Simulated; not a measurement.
The cell below is Cs in space group Fm-3m. Source of the atomic positions: the input geometry of an electronic-structure calculation (not necessarily at equilibrium).

```
Cs
1.0
     7.89667    0.00000    0.00000
     0.00000    7.89667    0.00000
     0.00000    0.00000    7.89667
Cs
4
Direct
  0.00000 0.00000 0.00000
  0.00000 0.50000 0.50000
  0.50000 0.00000 0.50000
  0.50000 0.50000 0.00000
```

The atoms' radii are metallic radii: Cs 2.65 Å.

> Find the largest hole by geometry, and further ones that a grid search gives (radius above 0.15 Å; smaller ones may be missed, and maxima closer than 0.25 Å are merged).

```
hole  site              x, y, z  radius (Å)  nearest atoms        shape
  V1    4b  0.000, 0.000, 0.500        1.30           6 Cs   octahedral
  V2    8c  0.250, 0.250, 0.250        0.77           4 Cs  tetrahedral
```

Nearest atoms are those whose sphere lies within 0.15 Å of the hole's sphere; in brackets, those within 0.5 Å. The largest sphere that fits anywhere has a diameter of 2.60 Å; the largest that can travel through the crystal, about 1.1 Å.

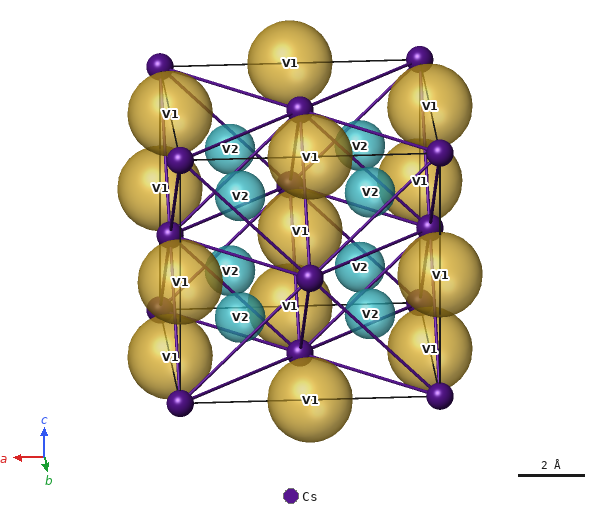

Translucent spheres (V1, V2) fill the 2 holes listed first by a grid search for holes with a radius above 0.15 Å (the largest is sure; smaller ones may be missed, and maxima closer than 0.25 Å are merged) at their true size; atoms are drawn smaller than their model radii. View from a free direction.

Time and hardware: the LDA single point behind this took 2.4 s of wall time on one thread (processor not recorded). The program was a development build.
